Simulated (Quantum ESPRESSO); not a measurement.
# Sn (Im-3m) in Quantum ESPRESSO: a series of runs

Aim: see how the results for Sn move with the level of theory and the settings. Levels: LDA, PBE, PBEsol. Tasks: phonons, phonon dispersion.

Everything below comes from runs of Quantum ESPRESSO 7.5. Logs are shortened: lines on timing, memory, paths and dates and some standing lists are left out, and cuts for length are marked.

## (1) The crystal as given

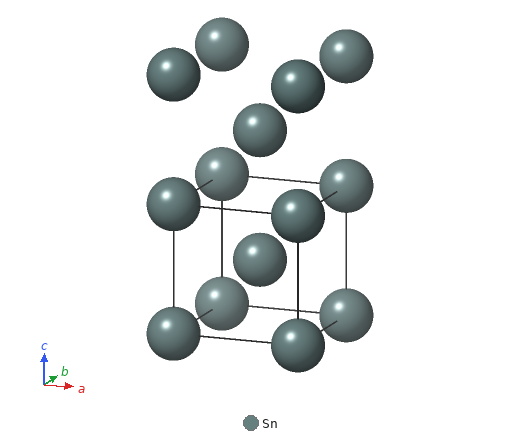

The structure, seen slightly off an axis (tin teal).

This isn't the form of Sn at room conditions, which is tetragonal (white tin).

## (2) Phonons, LDA

Input file pw.in:

```
&CONTROL
  calculation = 'scf'
  prefix = 'pwscf'
  outdir = './tmp'
  pseudo_dir = './pseudo'
  tprnfor = .true.
  tstress = .true.
  disk_io = 'low'
/
&SYSTEM
  ibrav = 0
  nat = 1
  ntyp = 1
  ecutwfc = 52
  ecutrho = 312
  nbnd = 13
  occupations = 'smearing'
  smearing = 'mv'
  degauss = 0.00999582
/
&ELECTRONS
  conv_thr = 2d-10
  electron_maxstep = 120
  mixing_beta = 0.5
/
ATOMIC_SPECIES
Sn   118.7100 Sn.LDA_PW-JTH.UPF
CELL_PARAMETERS angstrom
  -1.8946518192    1.8946518192    1.8946518192
   1.8946518192   -1.8946518192    1.8946518192
   1.8946518192    1.8946518192   -1.8946518192
ATOMIC_POSITIONS crystal
Sn     0.0000000000    0.0000000000    0.0000000000
K_POINTS automatic
8 8 8 1 1 1
```

Input file relax.in:

```
&CONTROL
  calculation = 'vc-relax'
  prefix = 'pwscf'
  outdir = './tmp'
  pseudo_dir = './pseudo'
  tprnfor = .true.
  tstress = .true.
  disk_io = 'low'
  nstep = 40
  forc_conv_thr = 0.0001
  etot_conv_thr = 1d-06
/
&SYSTEM
  ibrav = 0
  nat = 1
  ntyp = 1
  ecutwfc = 52
  ecutrho = 312
  nbnd = 13
  occupations = 'smearing'
  smearing = 'mv'
  degauss = 0.00999582
/
&ELECTRONS
  conv_thr = 2d-10
  electron_maxstep = 120
  mixing_beta = 0.5
/
&IONS
  ion_dynamics = 'bfgs'
/
&CELL
  cell_dynamics = 'bfgs'
  press = 0
  press_conv_thr = 0.2
/
ATOMIC_SPECIES
Sn   118.7100 Sn.LDA_PW-JTH.UPF
CELL_PARAMETERS angstrom
  -1.8946518192    1.8946518192    1.8946518192
   1.8946518192   -1.8946518192    1.8946518192
   1.8946518192    1.8946518192   -1.8946518192
ATOMIC_POSITIONS crystal
Sn     0.0000000000    0.0000000000    0.0000000000
K_POINTS automatic
8 8 8 1 1 1
```

Input file scf2.in:

```
&CONTROL
  calculation = 'scf'
  prefix = 'pwscf'
  outdir = './tmp'
  pseudo_dir = './pseudo'
  tprnfor = .true.
  tstress = .true.
  disk_io = 'low'
/
&SYSTEM
  ibrav = 0
  nat = 1
  ntyp = 1
  ecutwfc = 52
  ecutrho = 312
  nbnd = 13
  occupations = 'smearing'
  smearing = 'mv'
  degauss = 0.00999582
/
&ELECTRONS
  conv_thr = 1d-13
  electron_maxstep = 120
  mixing_beta = 0.5
  startingpot = 'file'
  startingwfc = 'file'
/
ATOMIC_SPECIES
Sn   118.7100 Sn.LDA_PW-JTH.UPF
CELL_PARAMETERS angstrom
  -1.8571387591    1.8571387591    1.8571387591
   1.8571387591   -1.8571387591    1.8571387591
   1.8571387591    1.8571387591   -1.8571387591
ATOMIC_POSITIONS crystal
Sn     0.0000000000    0.0000000000    0.0000000000
K_POINTS automatic
8 8 8 1 1 1
```

Input file ph.in:

```
phonons of Sn
&INPUTPH
  prefix = 'pwscf'
  outdir = './tmp'
  tr2_ph = 1d-18
  fildyn = 'dyn'
  niter_ph = 90
  alpha_mix(1) = 0.4
/
0.4330127019 0.4330127019 0.4330127019
```

Input file relax_v0.99.in:

```
&CONTROL
  calculation = 'relax'
  prefix = 'pwscf'
  outdir = './tmp'
  pseudo_dir = './pseudo'
  tprnfor = .true.
  tstress = .true.
  disk_io = 'low'
  nstep = 30
  forc_conv_thr = 0.0001
  etot_conv_thr = 1d-06
/
&SYSTEM
  ibrav = 0
  nat = 1
  ntyp = 1
  ecutwfc = 52
  ecutrho = 312
  nbnd = 13
  occupations = 'smearing'
  smearing = 'mv'
  degauss = 0.00999582
/
&ELECTRONS
  conv_thr = 1d-13
  electron_maxstep = 120
  mixing_beta = 0.5
/
&IONS
  ion_dynamics = 'bfgs'
/
ATOMIC_SPECIES
Sn   118.7100 Sn.LDA_PW-JTH.UPF
CELL_PARAMETERS angstrom
  -1.8509275463    1.8509275463    1.8509275463
   1.8509275463   -1.8509275463    1.8509275463
   1.8509275463    1.8509275463   -1.8509275463
ATOMIC_POSITIONS crystal
Sn     0.0000000000    0.0000000000    0.0000000000
K_POINTS automatic
8 8 8 1 1 1
```

Input file ph_v0.99.in:

```
phonons at 0.99 of the volume
&INPUTPH
  prefix = 'pwscf'
  outdir = './tmp'
  tr2_ph = 1d-18
  fildyn = 'dyn_v0.99'
  niter_ph = 90
  alpha_mix(1) = 0.4
/
0.4330127019 0.4330127019 0.4330127019
```

Input file relax_v1.01.in:

```
&CONTROL
  calculation = 'relax'
  prefix = 'pwscf'
  outdir = './tmp'
  pseudo_dir = './pseudo'
  tprnfor = .true.
  tstress = .true.
  disk_io = 'low'
  nstep = 30
  forc_conv_thr = 0.0001
  etot_conv_thr = 1d-06
/
&SYSTEM
  ibrav = 0
  nat = 1
  ntyp = 1
  ecutwfc = 52
  ecutrho = 312
  nbnd = 13
  occupations = 'smearing'
  smearing = 'mv'
  degauss = 0.00999582
/
&ELECTRONS
  conv_thr = 1d-13
  electron_maxstep = 120
  mixing_beta = 0.5
/
&IONS
  ion_dynamics = 'bfgs'
/
ATOMIC_SPECIES
Sn   118.7100 Sn.LDA_PW-JTH.UPF
CELL_PARAMETERS angstrom
  -1.8633087006    1.8633087006    1.8633087006
   1.8633087006   -1.8633087006    1.8633087006
   1.8633087006    1.8633087006   -1.8633087006
ATOMIC_POSITIONS crystal
Sn     0.0000000000    0.0000000000    0.0000000000
K_POINTS automatic
8 8 8 1 1 1
```

Input file ph_v1.01.in:

```
phonons at 1.01 of the volume
&INPUTPH
  prefix = 'pwscf'
  outdir = './tmp'
  tr2_ph = 1d-18
  fildyn = 'dyn_v1.01'
  niter_ph = 90
  alpha_mix(1) = 0.4
/
0.4330127019 0.4330127019 0.4330127019
```

Potentials or basis: JTH 2.0 LDA.

Run with:

```bash
OMP_NUM_THREADS=1 pw.x -in pw.in > pw.out
OMP_NUM_THREADS=1 pw.x -in relax.in > relax.out
OMP_NUM_THREADS=1 pw.x -in scf2.in > scf2.out
OMP_NUM_THREADS=1 ph.x -in ph.in > ph.out
OMP_NUM_THREADS=1 pw.x -in relax_v0.99.in > relax_v0.99.out
OMP_NUM_THREADS=1 ph.x -in ph_v0.99.in > ph_v0.99.out
OMP_NUM_THREADS=1 pw.x -in relax_v1.01.in > relax_v1.01.out
OMP_NUM_THREADS=1 ph.x -in ph_v1.01.in > ph_v1.01.out
```

pw.out:

```text
This program is part of the open-source Quantum ESPRESSO suite
     for quantum simulation of materials; please cite
         "P. Giannozzi et al., J. Phys.:Condens. Matter 21 395502 (2009);
         "P. Giannozzi et al., J. Phys.:Condens. Matter 29 465901 (2017);
         "P. Giannozzi et al., J. Chem. Phys. 152 154105 (2020);
     in publications or presentations arising from this work. More details at

     file Sn.LDA_PW-JTH.UPF: wavefunction(s)  0S 5P 0P 4D 0D renormalized
     Message from routine setup:
     using ibrav=0 with symmetry is DISCOURAGED, use correct ibrav instead

     G-vector sticks info
     --------------------
     sticks:   dense  smooth     PW     G-vecs:    dense   smooth      PW
     Sum         905     607    181                17117     9405    1601

     Using Slab Decomposition

     bravais-lattice index     =            0
     lattice parameter (alat)  =       6.2014  a.u.
     unit-cell volume          =     183.5882 (a.u.)^3
     number of atoms/cell      =            1
     number of atomic types    =            1
     number of electrons       =        14.00
     number of Kohn-Sham states=           13
     kinetic-energy cutoff     =      52.0000  Ry
     charge density cutoff     =     312.0000  Ry
     scf convergence threshold =      2.0E-10
     mixing beta               =       0.5000
     number of iterations used =            8  plain     mixing
     Exchange-correlation= SLA PW NOGX NOGC
                           (   1   4   0   0   0   0   0)

     celldm(1)=   6.201388  celldm(2)=   0.000000  celldm(3)=   0.000000
     celldm(4)=   0.000000  celldm(5)=   0.000000  celldm(6)=   0.000000

     crystal axes: (cart. coord. in units of alat)
               a(1) = (  -0.577350   0.577350   0.577350 )
               a(2) = (   0.577350  -0.577350   0.577350 )
               a(3) = (   0.577350   0.577350  -0.577350 )

     reciprocal axes: (cart. coord. in units 2 pi/alat)
               b(1) = ( -0.000000  0.866025  0.866025 )
               b(2) = (  0.866025 -0.000000  0.866025 )
               b(3) = (  0.866025  0.866025  0.000000 )

     PseudoPot. # 1 for Sn read from file:
     Sn.LDA_PW-JTH.UPF
     Pseudo is Projector augmented-wave + core cor, Zval = 14.0
     Generated using ATOMPAW code
     Shape of augmentation charge: BESSEL
     Using radial grid of 1090 points,  6 beta functions with:
                l(1) =   0
                l(2) =   0
                l(3) =   1
                l(4) =   1
                l(5) =   2
                l(6) =   2
     Q(r) pseudized with 0 coefficients

     atomic species   valence    mass     pseudopotential
     Sn               14.00   118.71000     Sn( 1.00)

     48 Sym. Ops., with inversion, found

   Cartesian axes

     site n.     atom                  positions (alat units)
         1        Sn     tau(   1) = (   0.0000000   0.0000000   0.0000000  )

     number of k points=    26  Marzari-Vanderbilt smearing, width (Ry)=  0.0100
                       cart. coord. in units 2pi/alat
        k(    1) = (   0.1082532   0.1082532   0.1082532), wk =   0.0312500
        k(    2) = (   0.2165064   0.2165064   0.1082532), wk =   0.0937500
        k(    3) = (   0.3247595   0.3247595   0.1082532), wk =   0.0937500
        k(    4) = (   0.4330127   0.4330127   0.1082532), wk =   0.0468750
        k(    5) = (   0.0000000   0.0000000   0.1082532), wk =   0.0234375
        k(    6) = (   0.3247595   0.2165064   0.2165064), wk =   0.0937500
[... 18 lines left out ...]
        k(   25) = (  -0.7577722  -0.1082532  -0.1082532), wk =   0.0312500
        k(   26) = (  -0.0000000  -0.0000000   0.7577722), wk =   0.0234375

     Dense  grid:    17117 G-vectors     FFT dimensions: (  36,  36,  36)

     Smooth grid:     9405 G-vectors     FFT dimensions: (  30,  30,  30)

     Check: negative core charge=   -0.000001

     Initial potential from superposition of free atoms

     starting charge      13.9989, renormalised to      14.0000
     Starting wfcs are   18 randomized atomic wfcs

     Self-consistent Calculation

     iteration #  1     ecut=    52.00 Ry     beta= 0.50
     Davidson diagonalization with overlap
     ethr =  1.00E-02,  avg # of iterations =  4.8

     Threshold (ethr) on eigenvalues was too large:
     Diagonalizing with lowered threshold

     Davidson diagonalization with overlap
     ethr =  1.77E-05,  avg # of iterations =  6.0

     total energy              =    -431.34483827 Ry
     estimated scf accuracy    <       0.00248651 Ry

     iteration #  2     ecut=    52.00 Ry     beta= 0.50
     Davidson diagonalization with overlap
     ethr =  1.78E-05,  avg # of iterations =  1.2

     total energy              =    -431.34499353 Ry
     estimated scf accuracy    <       0.00027351 Ry

     iteration #  3     ecut=    52.00 Ry     beta= 0.50
     Davidson diagonalization with overlap
     ethr =  1.95E-06,  avg # of iterations =  3.3

     total energy              =    -431.34504123 Ry
     estimated scf accuracy    <       0.00001084 Ry
[... 19 lines left out ...]
     total energy              =    -431.34504591 Ry
     estimated scf accuracy    <          1.1E-09 Ry

     iteration #  7     ecut=    52.00 Ry     beta= 0.50
     Davidson diagonalization with overlap
     ethr =  7.94E-12,  avg # of iterations =  2.8

     total energy              =    -431.34504591 Ry
     estimated scf accuracy    <          7.3E-10 Ry

     iteration #  8     ecut=    52.00 Ry     beta= 0.50
     Davidson diagonalization with overlap
     ethr =  5.25E-12,  avg # of iterations =  2.0

     End of self-consistent calculation

          k = 0.1083 0.1083 0.1083 (  1154 PWs)   bands (ev):

   -11.4087 -11.4087 -11.3542 -11.2723 -11.2723  -0.5990  14.7201  16.3761
    16.3761  20.7785  20.7785  23.6871  23.6877

          k = 0.2165 0.2165 0.1083 (  1151 PWs)   bands (ev):

   -11.4247 -11.3913 -11.2873 -11.2805 -11.2718   0.4184  11.4351  14.0975
    15.1728  20.3664  20.7390  22.8083  24.4690

          k = 0.3248 0.3248 0.1083 (  1159 PWs)   bands (ev):

   -11.4398 -11.3816 -11.2810 -11.2724 -11.2212   2.0715   7.9997  12.8339
    14.3247  19.7143  20.2289  24.0848  25.5127

          k = 0.4330 0.4330 0.1083 (  1166 PWs)   bands (ev):

   -11.4458 -11.3828 -11.2745 -11.2729 -11.1955   3.6275   5.8125  12.4185
    14.0283  19.4757  20.0041  25.2763  26.3458

          k = 0.0000 0.0000 0.1083 (  1165 PWs)   bands (ev):

   -11.4017 -11.4017 -11.3994 -11.2730 -11.2660  -0.9387  16.8986  17.1323
    17.1323  20.8202  21.5899  21.5899  22.8866

          k = 0.3248 0.2165 0.2165 (  1159 PWs)   bands (ev):

   -11.4215 -11.3831 -11.2831 -11.2759 -11.2412   1.7492   9.4810  11.4380
    13.5738  21.5128  22.1610  24.1292  25.4354

          k = 0.4330 0.3248 0.2165 (  1170 PWs)   bands (ev):

   -11.4244 -11.3593 -11.2791 -11.2764 -11.2305   3.5271   7.1014  10.0887
    12.9124  21.3915  23.4249  24.4090  26.0983

          k =-0.0000-0.1083 0.2165 (  1154 PWs)   bands (ev):

   -11.4128 -11.3848 -11.3403 -11.2872 -11.2678  -0.2597  13.4738  15.5303
    16.4364  19.5508  20.4327  21.2410  25.0090

          k = 0.5413 0.3248 0.3248 (  1166 PWs)   bands (ev):

   -11.4162 -11.3087 -11.3087 -11.2627 -11.2627   4.4795   7.6642   7.6642
    12.5505  22.8080  23.9652  23.9652  28.8357

          k = 0.0000-0.2165 0.3248 (  1160 PWs)   bands (ev):

   -11.4300 -11.3765 -11.2913 -11.2729 -11.2538   1.0907   9.6634  14.1033
    15.5671  18.9722  19.4034  21.7224  26.2771

          k = 0.1083-0.1083 0.3248 (  1149 PWs)   bands (ev):

   -11.4078 -11.3699 -11.3011 -11.2869 -11.2708   0.7550  11.3135  12.8691
    15.8212  19.0957  19.7035  22.9767  24.6879

          k = 0.0000-0.3248 0.4330 (  1157 PWs)   bands (ev):

   -11.4421 -11.3848 -11.2811 -11.2765 -11.1915   2.9708   6.4810  13.3213
    15.0331  18.6024  18.8861  23.2330  25.4508

          k = 0.1083-0.2165 0.4330 (  1153 PWs)   bands (ev):

   -11.4158 -11.3638 -11.2943 -11.2856 -11.2213   2.3969   8.2766  11.3525
    15.3017  18.7675  20.2598  22.9019  25.0579

          k =-0.7578-0.3248-0.3248 (  1162 PWs)   bands (ev):

   -11.4202 -11.3672 -11.2962 -11.2772 -11.1971   3.9184   6.1681  10.9299
    15.0641  18.5463  21.5158  22.8128  23.0197

          k =-0.6495-0.2165-0.3248 (  1170 PWs)   bands (ev):

   -11.4088 -11.3424 -11.3132 -11.2649 -11.2221   4.0640   7.4057   8.6583
    15.2615  19.6124  20.0782  22.1892  26.8744

          k = 0.3248 0.3248 0.3248 (  1163 PWs)   bands (ev):

   -11.3873 -11.3873 -11.2742 -11.2742 -11.2517   3.2770   8.1848  10.4958
    10.4958  24.9838  24.9839  26.6731  26.6732

          k = 0.4330 0.4330 0.3248 (  1160 PWs)   bands (ev):

   -11.3871 -11.3464 -11.2843 -11.2725 -11.2721   4.4551   7.3208   9.1926
    10.1731  25.4891  25.7685  27.1417  27.5717

          k =-0.0000-0.0000 0.3248 (  1164 PWs)   bands (ev):

   -11.3580 -11.3580 -11.3438 -11.3153 -11.2759   0.4169  13.4755  13.9466
    13.9466  17.4519  22.6026  22.6026  23.7338

          k = 0.0000-0.1083 0.4330 (  1166 PWs)   bands (ev):

   -11.3662 -11.3540 -11.3156 -11.2938 -11.2613   1.7568  10.2060  12.5646
    13.6399  17.2060  21.9894  22.4319  24.5301

          k = 0.0000-0.2165 0.5413 (  1167 PWs)   bands (ev):

   -11.3762 -11.3724 -11.3196 -11.2821 -11.1974   3.5999   7.1448  11.8126
    13.3431  18.4950  21.2485  21.4401  22.4330

          k = 0.1083-0.1083 0.5413 (  1170 PWs)   bands (ev):

   -11.3676 -11.3529 -11.3280 -11.2749 -11.2206   3.3562   8.7752  10.1365
    13.9248  16.8625  20.8839  21.7075  25.8286

          k =-0.7578-0.2165-0.2165 (  1162 PWs)   bands (ev):

   -11.3722 -11.3496 -11.3490 -11.2504 -11.2029   4.7625   7.1890   9.3679
    14.1312  17.8116  18.9264  21.2687  25.9563

          k = 0.0000 0.0000 0.5413 (  1156 PWs)   bands (ev):

   -11.3764 -11.3385 -11.2802 -11.2802 -11.2656   3.0662  10.9575  11.1977
    11.1977  15.2240  20.8100  25.4737  25.4803

          k =-0.0000-0.1083 0.6495 (  1164 PWs)   bands (ev):

   -11.3956 -11.3746 -11.2809 -11.2479 -11.2058   4.8303   8.3675  10.4515
    11.6250  15.4958  17.8583  24.8834  25.7031

          k =-0.7578-0.1083-0.1083 (  1177 PWs)   bands (ev):

   -11.4007 -11.4007 -11.2670 -11.2101 -11.2101   5.9176   8.6779   8.6779
    11.9980  15.7262  15.7262  24.9262  29.1232

          k =-0.0000-0.0000 0.7578 (  1172 PWs)   bands (ev):

   -11.4210 -11.4149 -11.2132 -11.2132 -11.2105   6.4494   9.7051   9.7051
     9.7067  14.1327  15.1274  27.9236  29.4526

     the Fermi energy is    10.1077 ev

!    total energy              =    -431.34504591 Ry
     total all-electron energy =      -431.345046 Ry
     estimated scf accuracy    <          2.5E-13 Ry
     smearing contrib. (-TS)   =      -0.00057316 Ry
     internal energy E=F+TS    =    -431.34447276 Ry

     The total energy is F=E-TS. E is the sum of the following terms:
     one-electron contribution =     -48.80913617 Ry
     hartree contribution      =      47.52896235 Ry
     xc contribution           =     -28.04755711 Ry
     ewald contribution        =     -99.61109473 Ry
     one-center paw contrib.   =    -302.40564709 Ry

     convergence has been achieved in   8 iterations

     Forces acting on atoms (cartesian axes, Ry/au):

     atom    1 type  1   force =     0.00000000    0.00000000    0.00000000

     Total force =     0.000000     Total SCF correction =     0.000000

     Computing stress (Cartesian axis) and pressure

          total   stress  (Ry/bohr**3)                   (kbar)     P=      -32.56
  -0.00022131   0.00000000   0.00000000          -32.56        0.00        0.00
   0.00000000  -0.00022131   0.00000000            0.00      -32.56        0.00
   0.00000000   0.00000000  -0.00022131            0.00        0.00      -32.56

=------------------------------------------------------------------------------=
   JOB DONE.
=------------------------------------------------------------------------------=
```

Wall time 2.8 min (1 thread of Intel Xeon 6975P-C (Granite Rapids), shared host); peak memory 0.1 GiB.

Results:

```
Free energy                                 : -5868.7604 eV
Relaxed volume                              : 25.62 Å³/atom
Relaxed cell                                : a = 3.217 Å, b = 3.217 Å, c = 3.217 Å, α = 109.47°, β = 109.47°, γ = 109.47°
Space group after relaxing (to 0.05 Å)      : Im-3m (No. 229)
Pressure after relaxing                     : 0.0 GPa
Band gap on the k mesh                      : none (metal or under the smearing width)
Highest phonon frequency at the q point run : 79 cm⁻¹
```

Step by step:
| step | energy change (eV) | largest force (eV/Å) | pressure (GPa) | volume (Å³) |
| --- | --- | --- | --- | --- |
| 1 | 0.0000 | 0.0000 | -3.26 | 27.20 |
| 2 | -0.0081 | 0.0000 | -2.49 | 26.76 |
| 3 | -0.0156 | 0.0000 | -1.12 | 26.09 |
| 4 | -0.0173 | 0.0000 | 0.12 | 25.57 |
| 5 | -0.0173 | 0.0000 | 0.00 | 25.62 |
| 6 | -0.0173 | 0.0000 | 0.00 | 25.62 |

Final structure:
```
Sn
1.0
    -1.85714    1.85714    1.85714
     1.85714   -1.85714    1.85714
     1.85714    1.85714   -1.85714
Sn
1
Direct
  0.00000 0.00000 0.00000
```

Phonon frequencies in cm⁻¹ (negative: imaginary):
| q point | frequencies |
| --- | --- |
| (0.250, 0.250, 0.250) | 79 79 79 |

Phonon modes at q = (0.250, 0.250, 0.250) in reciprocal lattice units:
```
mode  symmetry  cm⁻¹
   1       T_2    79
   2       T_2    79
   3       T_2    79
```

Mode Grüneisen parameters of phonons at q = (0.250, 0.250, 0.250) in reciprocal lattice units, in order of frequency: 2.81, 2.81, 2.81

Frequencies at 99 % and 101 % of the volume (pressures 0.7 and -0.6 GPa), ions relaxed:
| mode | 99 % (cm⁻¹) | 101 % (cm⁻¹) | Grüneisen parameter |
| --- | --- | --- | --- |
| 1 | 81.0 | 76.6 | 2.81 |
| 2 | 81.0 | 76.6 | 2.81 |
| 3 | 81.0 | 76.6 | 2.81 |

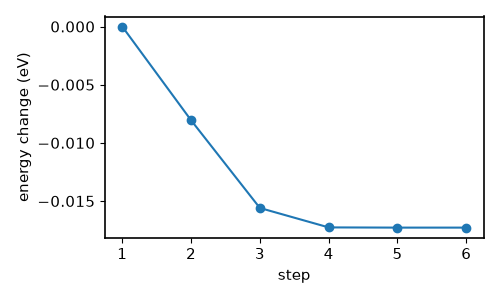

Energy along the run.

Caveat: the mesh is thin for the phonons of a metal.

[end of part 1 of 4]
